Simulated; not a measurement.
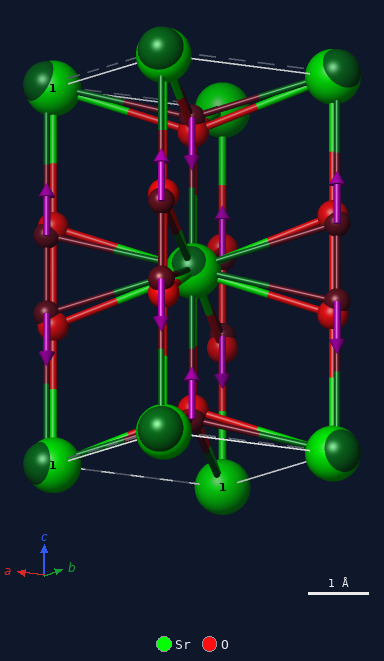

A symmetric starting cell of SrO₂, drawn pale, and a changed version of it, drawn solid. The purple arrows show how the atoms are displaced (without the part that the change of the cell carries along), magnified 5 times. Besides, the cell is strained by −0.7 % along c and −3.7 % across it (volume −8.0 %). Style: ball-and-stick. Shown: the conventional cell (2 times the calculation's cell), from a free direction. Lengths and directions refer to the drawn axes.

All numbers below come from DFT PBE, scalar-relativistic, plane waves, PAW. Settings: plane-wave cutoff 420 eV; k-point mesh 12 × 12 × 12; occupations gaussian; smearing width 0.02 eV; no spin polarisation.

**How are the atoms displaced, and what does the calculation give?**

The O atoms are displaced by 0.18 Å relative to the cell. No relaxation follows. The starting cell wasn't computed here and needn't be at equilibrium, so pressure and forces aren't due to the change alone. The pressure is 8.7 GPa (not all of it need come from the change, since the unchanged cell can be under pressure at this level too). The principal stresses (compression positive) are −2.9 GPa along c and 14.5 GPa across it. The largest forces, 3.6 eV/Å, act on 2 O atoms of the calculation's cell. The forces point straight back along the displacements (cosine −1.00). Among the bonded contacts that change: O–O 1.349 → 1.704 Å, O–Sr 2.600 → 2.399 to 2.562 Å. The space group stays I4/mmm (No. 139).

Run time: the PBE single point behind this (3 atoms in its input) took 2.2 s of wall time on one thread (processor not recorded). The command was `dft run input.yaml --threads 1 --pin off --max-ram 1331MiB --backend cpu --events-out ev --progress --plain --runs-dir out`. The program was a development build.
